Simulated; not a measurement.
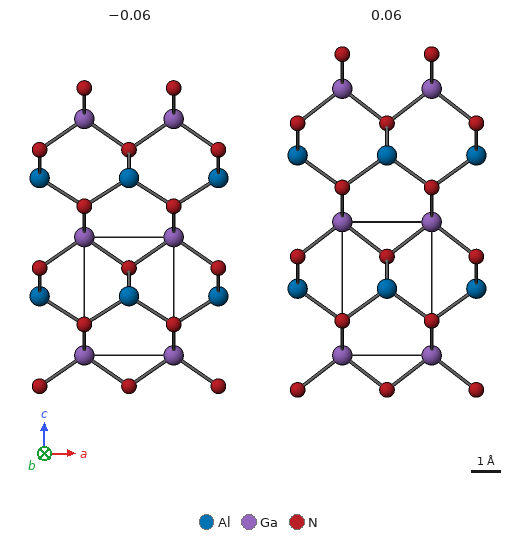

Solid AlGaN₂ (set up in P-4m2), under strain along c alone (the other axes held, atoms relaxed), with energies (extrapolated to zero smearing) counted from the relaxed crystal, which is the row at zero. The picture shows the first and the last member. The picture is a ball-and-stick view of the cell of the calculation, repeated 1 × 1 × 2 with one cell outlined, seen along the b axis.

Computed with an electronic-structure code: DFT LDA, scalar-relativistic, plane waves, PAW. Set-up: plane-wave cutoff 420 eV; k-point mesh 8 × 8 × 6; occupations gaussian; smearing width 0.02 eV; no spin polarisation; atoms relaxed in a fixed cell; force threshold 0.008 eV/Å.

```
strain  energy (meV/atom)  a (Å)  c (Å)  band gap (eV)
 −0.06              35.31  3.115  4.121           3.42
 −0.04                  ?      ?      ?              ?
 −0.02               3.87  3.115  4.297           3.23
   0.0               0.00  3.115  4.384           3.05
  0.02               3.81  3.115  4.472           2.88
  0.04              15.13  3.115  4.560           2.70
  0.06              33.75  3.115  4.647           2.52
```

Question: Estimate the missing row from the others, and compare with the calculation.

Answer: A parabola through three neighbouring rows (−0.06, −0.02, 0.0) gives, with Lagrange weights, (0.3333)(35.31) + (1.0000)(3.87) + (−0.3333)(0.00) = 15.64 meV/atom. The calculation gives 15.58 meV/atom (a = 3.115 Å, c = 4.209 Å). The estimate is 0.06 meV/atom too high. For the gap a parabola through the rows −0.06, −0.02, 0.0 gives 3.35 eV, and the calculation 3.37 eV (semilocal gaps, lower than measured ones as a rule). From the first member to the last: Al–N 1.842 → 1.918 Å, Ga–N 1.894 → 1.969 Å.

The whole series:

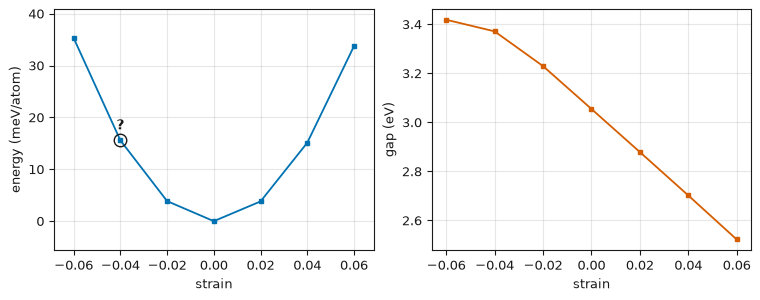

Wall-clock times with 4 atoms in the input, where recorded: LDA single point, 4.4 s on one thread of Intel Xeon 6975P-C (Granite Rapids); LDA relaxation (6 runs), 13 to 16 s each on one thread of virtual AMD Turin (Zen 5). Launch command: `dft run input.yaml --threads 1 --pin off --max-ram 2560MiB --backend cpu --events-out ev --progress --plain --runs-dir out`. The times give a sense of scale, and aren't a controlled comparison. The hosts were shared, and the program was a development build.
